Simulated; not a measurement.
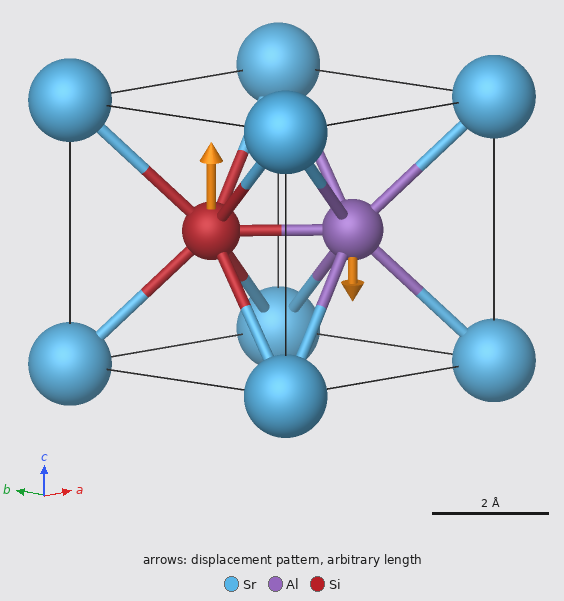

One vibrational mode of solid SrAlSi at the zone centre. Displacements are drawn as orange arrows; their common scale and sign are arbitrary. Style: ball-and-stick. Shown: the cell of the calculation, from a free direction.

Computed with DFT r2SCAN, scalar-relativistic, plane waves, PAW. Settings: plane-wave cutoff 500 eV; k-point mesh 12 × 12 × 10; occupations fermi dirac; smearing width 0.15 eV; no spin polarisation.

The frequencies depend somewhat on the k-mesh and the smearing.

### What mode is this, and where does it lie in the spectrum?

This is the A₂″ mode at 120 cm⁻¹, the lowest optical level, infrared-active by symmetry. The Si sublattice moves against the Al and Sr sublattices, along c; the kinetic energy is shared as Si 65 %, Al 33 %, Sr 2 %. In this calculation the crystal has no gap, so free carriers would screen its infrared response.

Cost: the r2SCAN phonon run behind this took 7.2 min on one thread (processor not recorded). The program was a development build.
